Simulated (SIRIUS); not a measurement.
**AlAs: 7 runs along one coordinate**

System: AlAs (F-43m, 2 atoms in the cell).
Method: Kohn-Sham DFT of a periodic cell, PBEsol, dojo-sr-pbesol-0.4.1-standard, no spin polarisation (SIRIUS 7.10.0).

The 7 runs differ only in the geometry, by an even scaling of the cell at fixed fractional positions. The structure derives from an entry of the Crystallography Open Database.

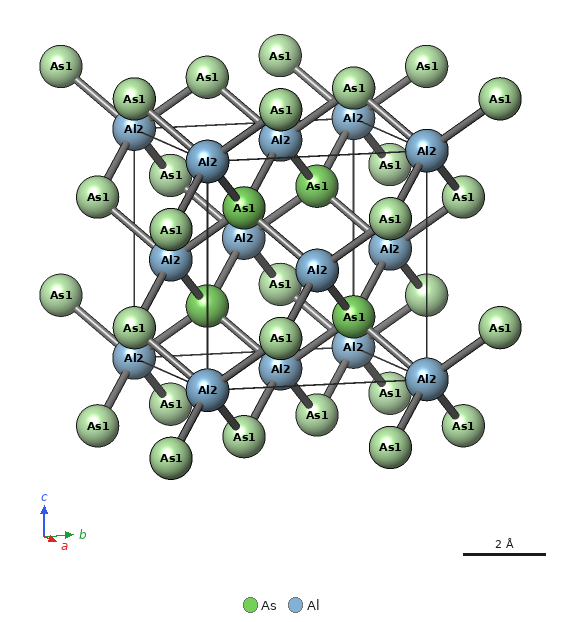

Figure 1. The structure of run 4 (ball-and-stick view of the cell 4 times as large as that of the calculation, set on its symmetry axes, seen slightly off an axis; neighbours outside the cell are drawn fainter; atoms are numbered from 1 in the order of the input). An atom can appear more than once, as a periodic image.

## Input of run 4
```
{
  "control": {
    "processing_unit": "cpu",
    "verbosity": 2,
    "num_bands_to_print": 16,
    "print_forces": true,
    "print_stress": true
  },
  "parameters": {
    "electronic_structure_method": "pseudopotential",
    "xc_functionals": ["XC_GGA_X_PBE_SOL", "XC_GGA_C_PBE_SOL"],
    "gk_cutoff": 9.2,
    "pw_cutoff": 18.4,
    "ngridk": [8, 8, 8],
    "shiftk": [0, 0, 0],
    "smearing": "fermi_dirac",
    "smearing_width": 0.0018374661,
    "num_bands": 16,
    "num_mag_dims": 0,
    "num_dft_iter": 100,
    "energy_tol": 1e-08,
    "density_tol": 1e-06
  },
  "iterative_solver": {
    "type": "davidson",
    "min_tolerance": 1e-09,
    "tolerance_scale": [0.1, 0.25]
  },
  "mixer": {
    "type": "anderson",
    "beta": 0.7,
    "max_history": 8
  },
  "settings": {
    "tol_ne": 1e-10,
    "pseudo_grid_cutoff": 6.5
  },
  "unit_cell": {
    "lattice_vectors": [
      [0.0, 5.348680823141, 5.348680823141],
      [5.348680823141, 0.0, 5.348680823141],
      [5.348680823141, 5.348680823141, 0.0]
    ],
    "atom_coordinate_units": "lattice",
    "atom_types": ["As", "Al"],
    "atom_files": {
      "As": "As.json",
      "Al": "Al.json"
    },
    "atoms": {
      "As": [
        [0.75, 0.75, 0.75]
      ],
      "Al": [
        [0.0, 0.0, 0.0]
      ]
    }
  }
}
```

Command:
```bash
upf_to_json As.upf
upf_to_json Al.upf
OMP_NUM_THREADS=1 sirius.scf --input=sirius.json --output=out.json --task=0
```

Lattice vectors (Å) and fractional positions of run 4:
```
   0.000000    2.830400    2.830400
   2.830400    0.000000    2.830400
   2.830400    2.830400    0.000000
As  0.750000  0.750000  0.750000
Al  0.000000  0.000000  0.000000
```

Run 5 differs from it as follows:
```diff
-      [0.0, 5.348680823141, 5.348680823141],
-      [5.348680823141, 0.0, 5.348680823141],
-      [5.348680823141, 5.348680823141, 0.0]
+      [0.0, 5.384103582689, 5.384103582689],
+      [5.384103582689, 0.0, 5.384103582689],
+      [5.384103582689, 5.384103582689, 0.0]
```

## Results, with one run withheld

```tsv
run	volume per atom (Å³)	free energy per atom, from the lowest run given (meV)	pressure (GPa)	gap on the mesh (eV)
1	21.314	25.48	5.75	1.21
2	21.768	11.98	3.82	1.25
3	22.221	3.66	2.08	1.29
4	22.675	0.00	0.52	1.33
5	23.128	?	?	?
6	23.582	4.89	−2.16	1.39
7	24.035	12.64	−3.30	1.42
```

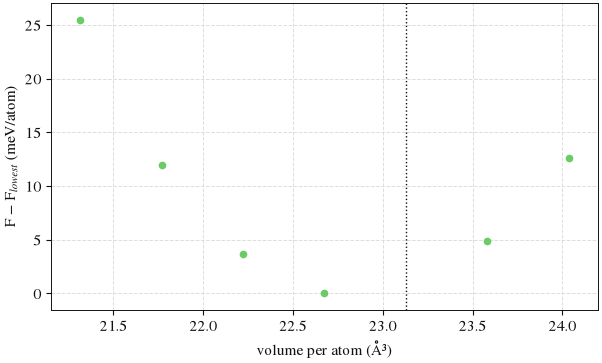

Figure 2. Free energy per atom of the runs given; the dotted line marks run 5.

What should run 5 give?

A cubic polynomial in V^(−2/3) (the Birch–Murnaghan form), fitted to the 6 runs given, misses them by under 0.01 meV per atom. With x = V^(−2/3) − 0.12523 Å⁻², it reads F = 0.48424 + 1497.9 x + 7.4982e+05 x² + 5.3451e+05 x³ (meV per atom). At run 5 it gives 0.54 meV per atom, and the run itself gives 0.55. The slope of the fit gives a pressure −dF/dV of −0.88 GPa there, and the run prints −0.89 GPa. The fit has its minimum at 22.838 Å³ per atom, where V d²F/dV² gives 72 GPa: the bulk modulus at this level, since symmetry fixes the shape and the positions. The gap on the mesh goes, without turning, from 1.21 eV in run 1 to 1.42 eV in run 7; run 5 has 1.36 eV. These are gaps of this functional on this mesh, which can miss the band edges; they aren't the measured gap.

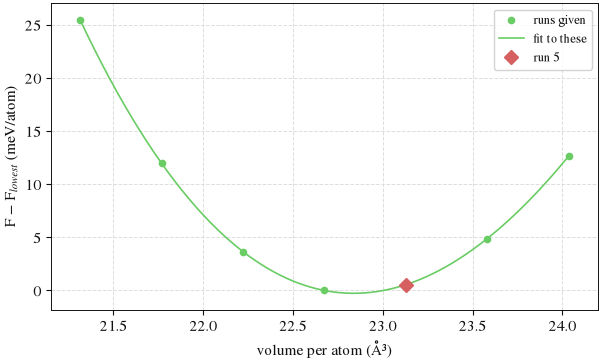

Figure 3. The fit and the withheld run.

## Some lines of the output (run 5)
```
[...]
[find] Efermi                         :       0.25266296
[find] Total energy                   :    -108.28494274 (Ha),    -216.56988548 (Ry)
[find] Free energy (E-TS)             :    -108.28494274 (Ha),    -216.56988548 (Ry)
[find] band gap (eV)                  :       1.35878660
[find] Efermi                         :       0.25266424
[find] Total energy                   :    -108.28494274 (Ha),    -216.56988549 (Ry)
[find] Free energy (E-TS)             :    -108.28494275 (Ha),    -216.56988549 (Ry)
[find] band gap (eV)                  :       1.35881196
[find] Efermi                         :       0.25266301
[find] Total energy                   :    -108.28494275 (Ha),    -216.56988549 (Ry)
[find] band gap (eV)                  :       1.35879743
[find] Efermi                         :       0.25266357
[find] band gap (eV)                  :       1.35879994
[find] Efermi                         :       0.25266348
```

Run times: 7 timed runs behind this (PBEsol single point; inputs of 2 atoms) needed 42 to 48 s of wall time each (median 44 s), on one thread of Arm Neoverse V1. The hosts were shared, so the times are rough.
